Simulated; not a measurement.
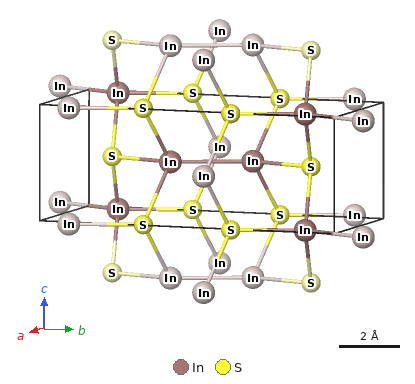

An orthographic ball-and-stick view of the structure, slightly off an axis. The conventional unit cell is drawn as a box. Atoms outside the box are added where they are bonded to one inside, in fainter colours.

InS, space group Pnnm (No. 58), a = 4.698 Å, b = 10.671 Å, c = 3.964 Å, α = 90.00°, β = 90.00°, γ = 90.00°. Starting structure: a structure as deposited in the Crystallography Open Database. Earlier steps of the study may have refined or changed the cell and positions. The program was used for an electronic-structure calculation on it.

This one geometry was computed with an electronic-structure code (DFT, plane waves, PAW) at five levels of theory: PBE with spin-orbit coupling, PBE0, r2SCAN, PBE and HSE06. It was relaxed beforehand with r2SCAN.

Q: Which level gives the highest pressure at this volume, and what does that say about its equilibrium volume?

A: Highest: PBE with spin-orbit coupling (1.6 GPa) and PBE (1.7 GPa), which points to the largest equilibrium volume. Lowest, with the smallest volume: PBE0 (-0.5 GPa), r2SCAN (0.0 GPa) and HSE06 (-0.3 GPa). Levels within 0.5 GPa of each other can't be told apart.

Q: How does the band gap change with the level of theory?

A: PBE with spin-orbit coupling: a gap of 1.41 eV, indirect; PBE: a gap of 1.42 eV, indirect; r2SCAN: a gap of 1.78 eV, indirect; HSE06: a gap of 2.19 eV, indirect; PBE0: a gap of 2.80 eV, indirect.

Q: Collect the results in a table.

A:
| level | cutoff (eV) | k-mesh of the run's cell | gap (eV) | pressure (GPa) |
| --- | --- | --- | --- | --- |
| PBE with spin-orbit coupling | 420 | 6×4×6 | 1.41 | 1.6 |
| PBE0 | 420 | 4×2×4 | 2.80 | -0.5 |
| r2SCAN | 500 | 6×4×6 | 1.78 | 0.0 |
| PBE | 420 | 6×4×6 | 1.42 | 1.7 |
| HSE06 | 420 | 4×2×4 | 2.19 | -0.3 |

Gaps are taken on the k-mesh, the band path or extra points of each run.

Time and hardware: 5 timed runs behind this (inputs of 8 atoms) needed 15 to 67 s of wall time each (median 21 s), on 2 threads of AMD EPYC 7R13 (Zen 3), plus one NVIDIA H100 GPU for 3 of the runs. Of these: PBE band structure, 19 s on 2 threads; r2SCAN single point, 21 s on 2 threads; PBE0 single point, 54 s on one NVIDIA H100 GPU, with 2 threads; HSE06 single point, 67 s on one NVIDIA H100 GPU, with 2 threads. This isn't a like-for-like benchmark. The hosts were shared, and the program was a development build.
